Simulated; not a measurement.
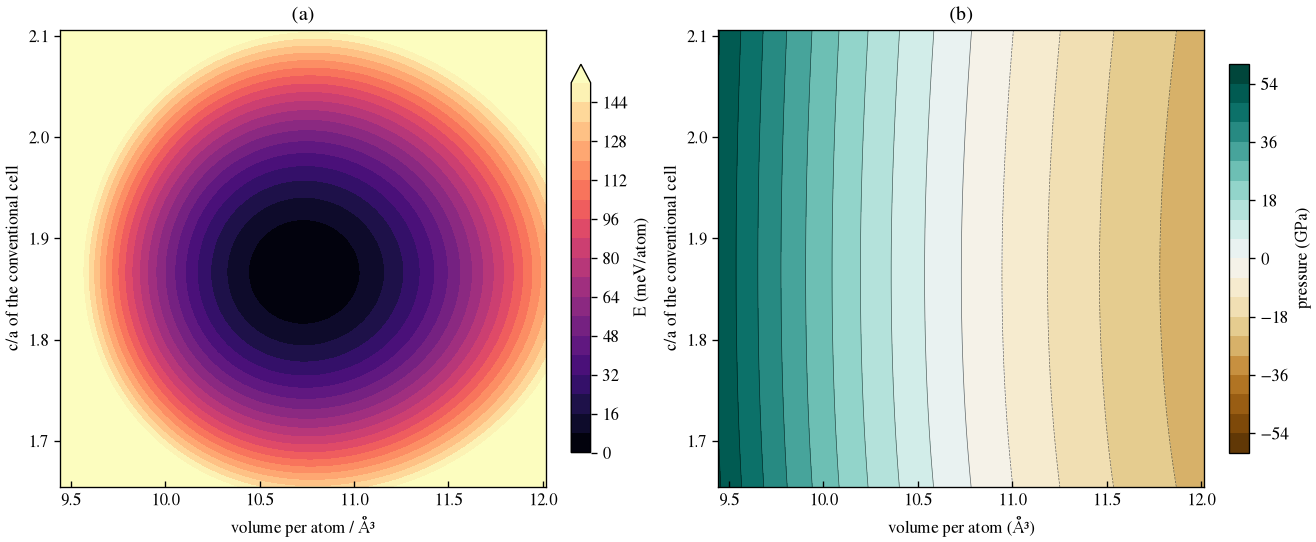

NbN (P6_3/mmc, No. 194; 4 atoms in the cell). The energy is mapped over volume and the cell's shape. First axis: volume per atom. Second axis: c/a of the conventional cell. Nothing is relaxed (symmetry fixes all fractional coordinates). The grid has 7 × 7 points. Points are written as (first, second). Energies are in meV/atom, from the lowest grid point. These are results of DFT PBE, scalar-relativistic, plane waves, PAW, not measurements. Settings: cutoff 520 eV, k-mesh 18×18×8 in the order of the run's cell vectors, gaussian smearing 0.15 eV, no spin polarisation.

Panel (a) is the energy and panel (b) the computed pressure on the same grid.

Drawn: filled contours, one colour for all values above the top of the scale. Between grid points the surface is interpolated.

### How does the pressure vary over the map, and what is it at the lowest grid point?

It runs from −28 GPa at (12.02 Å³, 1.867) to 55 GPa at (9.44 Å³, 1.655). At the lowest grid point, (10.73 Å³, 1.867), it is 0 GPa. The pressure is minus the slope of the energy with volume, so it vanishes at the true minimum, which need not be a grid point.

PAW datasets: the set soft_1.

The run behind this (4 atoms in its input) took 11 min on 2 threads of Arm Neoverse N1. Launch command: `dft run input.yaml --threads 2 --pin off --max-ram 4096MiB --backend cpu --events-out ev --progress --plain --runs-dir out`. The host was shared, so the time is rough. The program was a development build.
